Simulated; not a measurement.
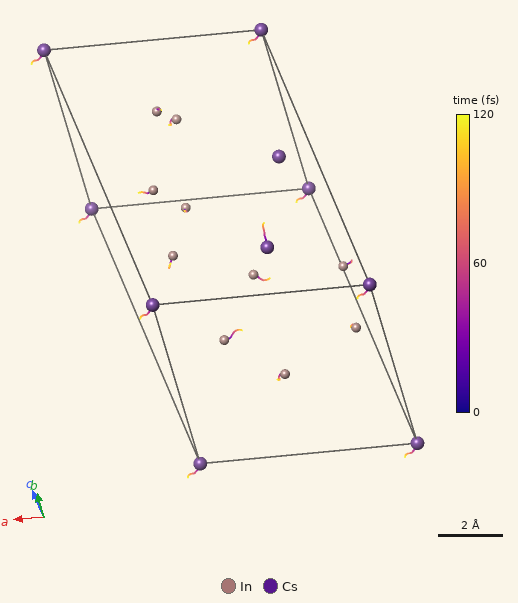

Molecular dynamics of a 12-atom cell of CsIn$_{3}$ (set up in I-4m2), 120 fs long. Lines trace each atom's path, coloured by time; spheres stand at the starting positions. Seen from a free direction in the simulation cell.

All numbers below come from DFT, PAW plane waves, PBE. Run with plane-wave cutoff 420 eV; k-point mesh 3 × 3 × 2; Gaussian smearing 0.01 eV; Langevin thermostat (NVT); set temperature 2000 K; time step 2 fs.

> Describe the motion.

In the second half of the run the atoms are, in the root-mean-square, this far from where they began (common drift taken out): Cs 0.54 Å, In 0.42 Å. The run lasts only 120 fs, too short to tell vibration from diffusion. The mean temperature in the second half is 1744 K (standard deviation 317 K). The potential energy is still drifting at the end, so the run hasn't reached equilibrium. The potential energy in the second half lies on average 194 meV per atom above the first frame.

The run took 13 min on 2 threads of Arm Neoverse V2, on a shared host, peak memory 0.97 GiB.
